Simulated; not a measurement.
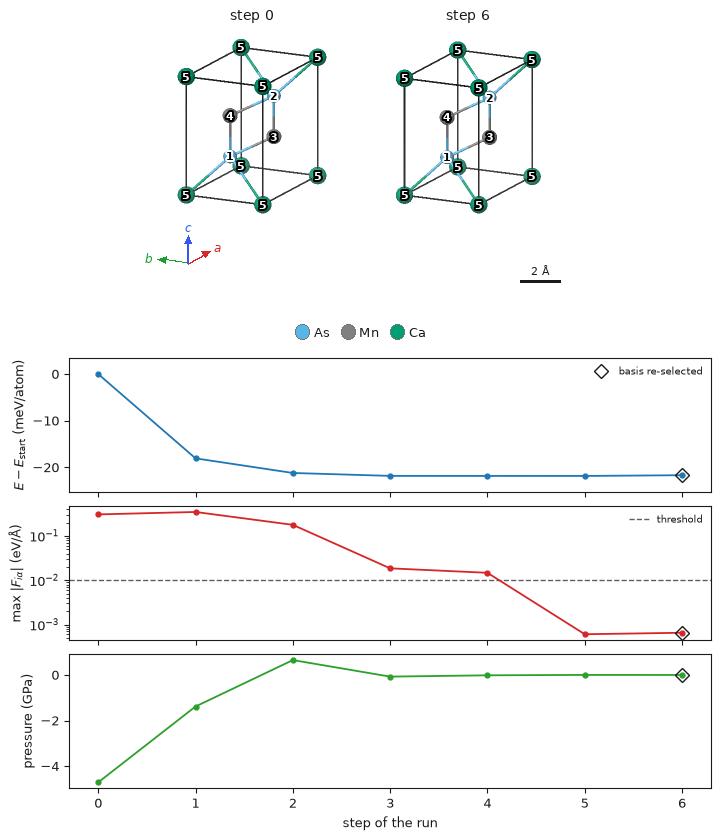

First and last geometry of a relaxation of a crystal of CaMn2As2 (set up in P-3m1), with the history of the run. Style: ball-and-stick. Shown: the cell of the calculation, from a free direction.

The run lets cell and atoms move.

Method: Kohn-Sham DFT of a periodic cell, PBEsol, built-in PAW.

Input
```yaml
crystal:
  lattice:
    - [4.0003377127, 0.0, 0.0]
    - [-2.0001688564, 3.4643940829, 0.0]
    - [0.0, 0.0, 6.995535]
  atoms:
    - { symbol: As, position: [0.3333333333, 0.6666666667, 0.270901] }
    - { symbol: As, position: [0.6666666667, 0.3333333333, 0.729099] }
    - { symbol: Mn, position: [0.6666666667, 0.3333333333, 0.384131], spin: 4.0 }
    - { symbol: Mn, position: [0.3333333333, 0.6666666667, 0.615869], spin: 4.0 }
    - { symbol: Ca, position: [0.0, 0.0, 0.0] }
hamiltonian:
  xc: pbesol
  pseudopotentials: { kind: paw }
magnetization:
  spin_polarized: true
kpoints:
  mp_grid: { grid: [8, 8, 4] }
scf:
  occupations: { method: fermi_dirac, width: 0.05 }
output:
  forces: true
  stress: true
relax:
  f_tol: 0.01
  max_steps: 40
  cell: { stress_tol: 0.05 }
```

Command:
```bash
dft run input.yaml --threads 2 --pin off --max-ram 5632MiB --backend cpu --events-out ev --progress --plain --runs-dir out
```

> Read the history and describe the run.

It converged. The largest moves relative to the cell, 0.023 Å, are those of Mn3 and Mn4. Mn4 goes along −c. By element the largest moves are Mn 0.023 Å, As 0.004 Å. Ca stays in place. Cell: a = b 4.000 → 3.886 Å (−2.8 %), c 6.996 → 6.910 Å (−1.2 %). Volume −6.8 %. Some distances before and after: Mn3–Mn4 2.822 → 2.731 Å, As1–Ca5 2.988 → 2.925 Å, As1–Mn3 2.442 → 2.382 Å, As1–Mn4 2.413 → 2.357 Å. The space group stays P-3m1 (No. 164). After 5 accepted moves (6 points after the start) the energy has fallen by 21.7 meV per atom. Largest force component: 0.3 eV/Å at the start, 0.00066 eV/Å at the end. Pressure: −4.71 GPa at the start and 0.00 GPa at the end. The SCF was repeated once at an unchanged geometry on a basis and grid sized afresh for the cell, which shifted the energy by 0.2 meV per atom at most.

| step | E − E(0), meV/atom | largest force component, eV/Å | pressure, GPa | volume, Å³/atom | note |
| --- | --- | --- | --- | --- | --- |
| 0 | 0.00 | 0.3049 | -4.71 | 19.390 |  |
| 1 | -18.06 | 0.3460 | -1.38 | 18.314 |  |
| 2 | -21.20 | 0.1774 | 0.65 | 17.994 |  |
| 3 | -21.82 | 0.0186 | -0.07 | 18.091 |  |
| 4 | -21.83 | 0.0147 | -0.01 | 18.079 |  |
| 5 | -21.83 | 0.0006 | 0.00 | 18.077 |  |
| 6 | -21.67 | 0.0007 | 0.00 | 18.077 | same geometry, new basis |

Cost: the PBEsol cell relaxation behind this (5 atoms in its input) took 64 s of wall time on 2 threads of Intel Xeon Platinum 8259CL (Skylake/Cascade Lake), with a peak memory of 0.65 GiB. The host was shared, so the time is rough. The program was a development build.
